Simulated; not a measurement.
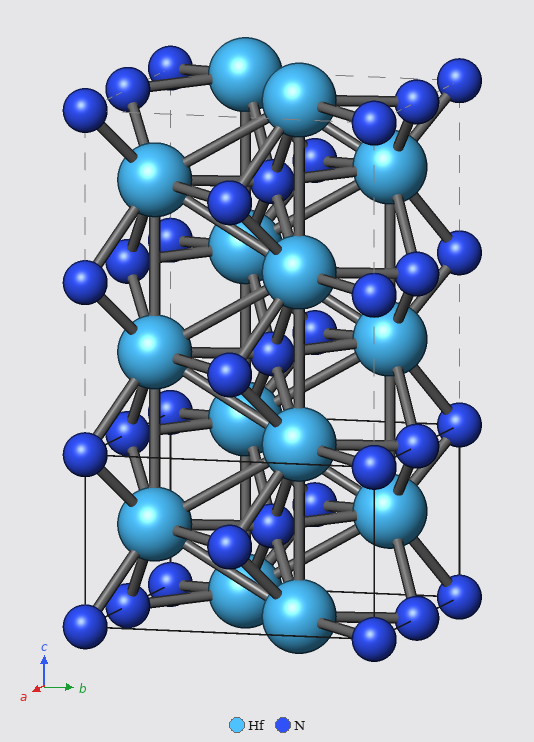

View slightly off an axis, drawn as a ball-and-stick model. Solid lines give the conventional unit cell, repeated here 1×1×3 times. Cell: a = 5.391 Å, b = 5.417 Å, c = 3.128 Å, α = 90.00°, β = 90.00°, γ = 90.00°.

The material is HfN. It is base-centred orthorhombic, space group Ama2 (No. 40). One cell contains 4 Hf, 4 N, 8 atoms in all. Coordination numbers (contacts within bonding distance): Hf 12 and N 6. Not all metal-metal contacts are counted.

Its origin is a structure listed in the Materials Project. The cell was then strained or its atoms displaced on purpose. It went into a calculation with the program.

At this level of theory the run's own cell isn't at rest (force components up to 1.6 eV/Å), so its distances can differ from those at equilibrium, the more so the softer the solid.

The PBEsol single point behind this (4 atoms in its input) took 68 s (wall time) on one thread of Intel Xeon Platinum 8375C (Ice Lake), with a peak memory of 0.94 GiB. The host was shared with other jobs. The program was a development build.
